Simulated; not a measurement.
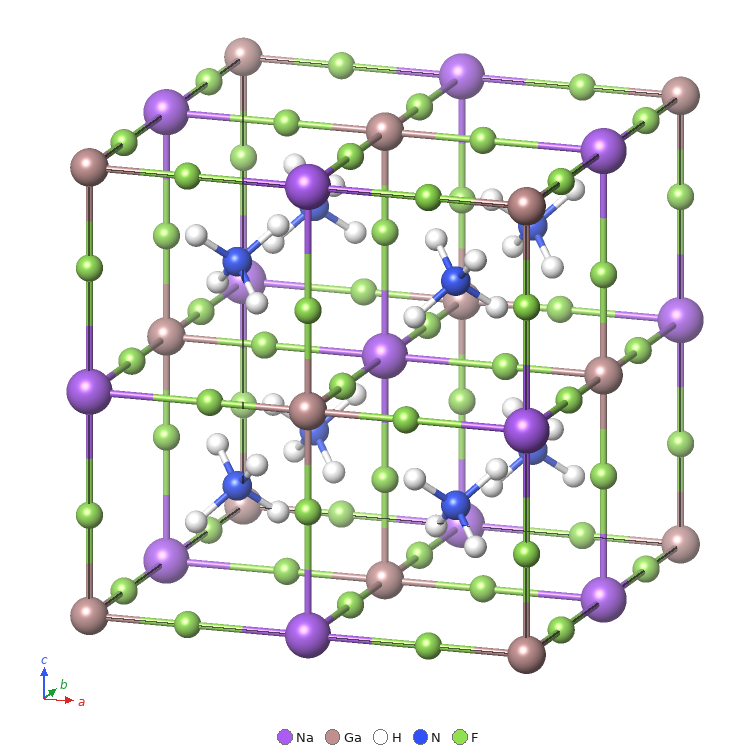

The image is a ball-and-stick drawing of a crystal, viewed slightly off an axis. Atoms at the boundary of the conventional unit cell (the box) are drawn once for each face, edge or corner they touch.

Cell parameters: a = 8.56 Å, b = 8.56 Å, c = 8.56 Å, α = 90.00°, β = 90.00°, γ = 90.00°.

The composition is NaGaH8N2F6.

What lattice type does the structure have?

Answer. Face-centred cubic.

What is F bonded to?

Answer. One Na and one Ga in a nearly linear arrangement (about 2.4 Å to Na, 1.9 Å to Ga).

Give the coordination environment of H.

Answer. Each H has one N at about 1.0 Å.

Is the bonded network molecular, chain-like, layered or three-dimensional?

Answer. With all bonds counted the structure is a three-dimensional framework. Leaving out the bonds to Na, what remains is separate GaF6 and H4N groups.

It goes back to a structure based on an entry of the Materials Project. The picture shows the end point of a geometry optimisation with DFT PBE+D3(BJ), scalar-relativistic, plane waves, PAW.

The PBE+D3(BJ) cell relaxation behind this (18 atoms in its input) took 5.7 s on 4 threads of Intel Xeon Platinum 8488C (Sapphire Rapids), with a peak memory of 0.68 GiB. The host was shared with other jobs. The program was a development build.
